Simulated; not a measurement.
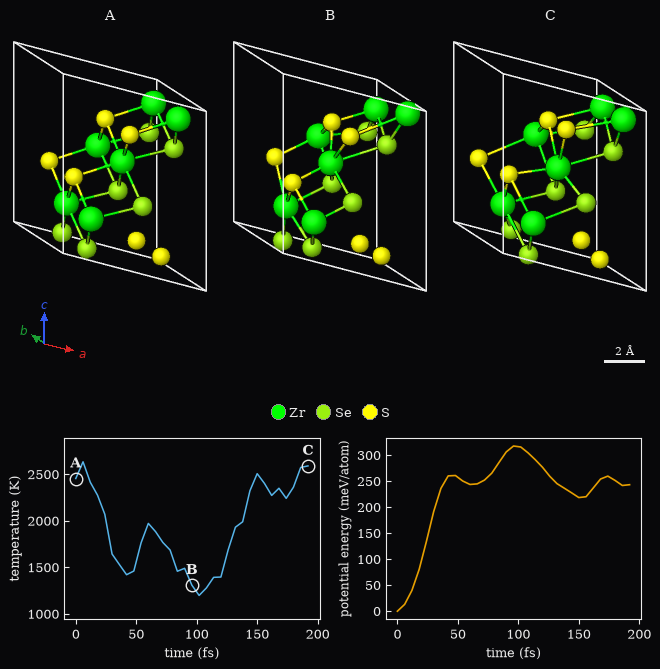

Molecular dynamics of an 18-atom cell of ZrSeS (set up in P3m1), 192 fs long. Frames (A at 0 fs, B at 96 fs, C at 192 fs) and the history of the run. The picture is a ball-and-stick view of the simulation cell, seen slightly off an axis. Bonds to atoms that aren't drawn are left out.

These are results of an electronic-structure code, DFT PBE+D3(BJ), scalar-relativistic, plane waves, PAW, not measurements. Settings: plane-wave cutoff 420 eV; k-point mesh 2 × 2 × 2; Fermi-Dirac smearing 0.224 eV; volume 1.1 times that of the reference cell; Langevin thermostat (NVT); set temperature 2600 K; time step 6 fs; friction 0.005 per fs.

### What do the frames and curves show?

The mean temperature in the second half is 1989 K (standard deviation 489 K). The potential energy still changes at the end, so equilibrium isn't shown. The potential energy in the second half lies on average 259 meV per atom above the first frame. The mean pressure there is −0.5 GPa. Root-mean-square distances from the starting positions over the second half, with the common drift of all atoms taken out: Zr 0.49 Å, Se 0.41 Å, S 0.35 Å. The run lasts only 192 fs, too short to tell vibration from diffusion. The time step of 6 fs is long for the fastest vibrations here (lightest element sulfur).

Time and hardware: the PBE+D3(BJ) dynamics run behind this (18 atoms in its input) needed 2 min of wall time on 4 threads (processor not recorded). Launch command: `dft run input.yaml --threads 4 --pin off --max-ram 5120MiB --backend cpu --events-out ev --progress --plain --runs-dir out`. The program was a development build.
